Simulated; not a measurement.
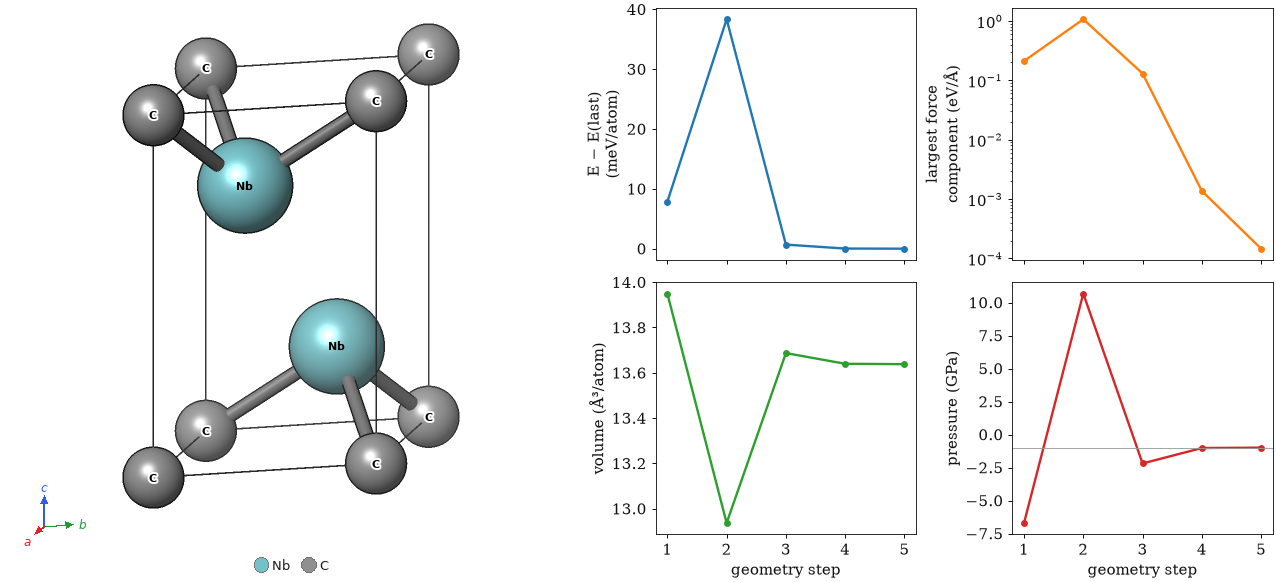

Beside the plot: the structure at the start.

History of a geometry optimisation. Atoms and cell relax. A closing SCF on a freshly chosen basis isn't drawn.

```
crystal:
  lattice:
    - [3.1203609142, 0.0, 0.0]
    - [-1.5601804571, 2.7023118207, 0.0]
    - [0.0, 0.0, 4.9630185412]
  atoms:
    - { symbol: Nb, position: [0.6666666667, 0.3333333333, 0.7499424502] }
    - { symbol: Nb, position: [0.3333333333, 0.6666666667, 0.2500575498] }
    - { symbol: C, position: [0.0, 0.0, 0.0] }
kpoints:
  mp_grid: { grid: [15, 15, 8] }
hamiltonian:
  xc: lda
scf:
  occupations: { method: gaussian, width: 0.1 }
output:
  forces: true
  eigenvalues: true
  stress: true
relax:
  adjacent_minimum: "off"
  f_tol: 0.008
  max_steps: 50
  cell: { stress_tol: 0.08, p_target: -1.0 }
```

Command:
```bash
dft run input.yaml --threads 1 --pin off --max-ram 1331MiB --backend cpu --events-out ev --progress --plain --runs-dir out
```

How did it end, and what did it gain?

The optimisation met its thresholds at geometry 5, counting the start as the first. The energy fell by about 7.9 meV/atom from the first step to the last. Step 2 went uphill and was rejected by the line search. The target is -1 GPa, so the enthalpy and not the energy is minimised. The largest force component goes from about 0.21 eV/Å at the start to 1.5 × 10⁻⁴ eV/Å at the end, with a peak of 1.1 eV/Å at step 2.

What happens to the cell?

The volume shrinks from 13.95 to 13.64 Å³ per atom (−2.2 %), overshooting to 12.94 at step 2, as the pressure goes from −6.7 GPa to about -1 GPa.

Run time: the calculation behind this (3 atoms in its input) took 93 s of wall time on one thread (processor not recorded). The program was a development build.
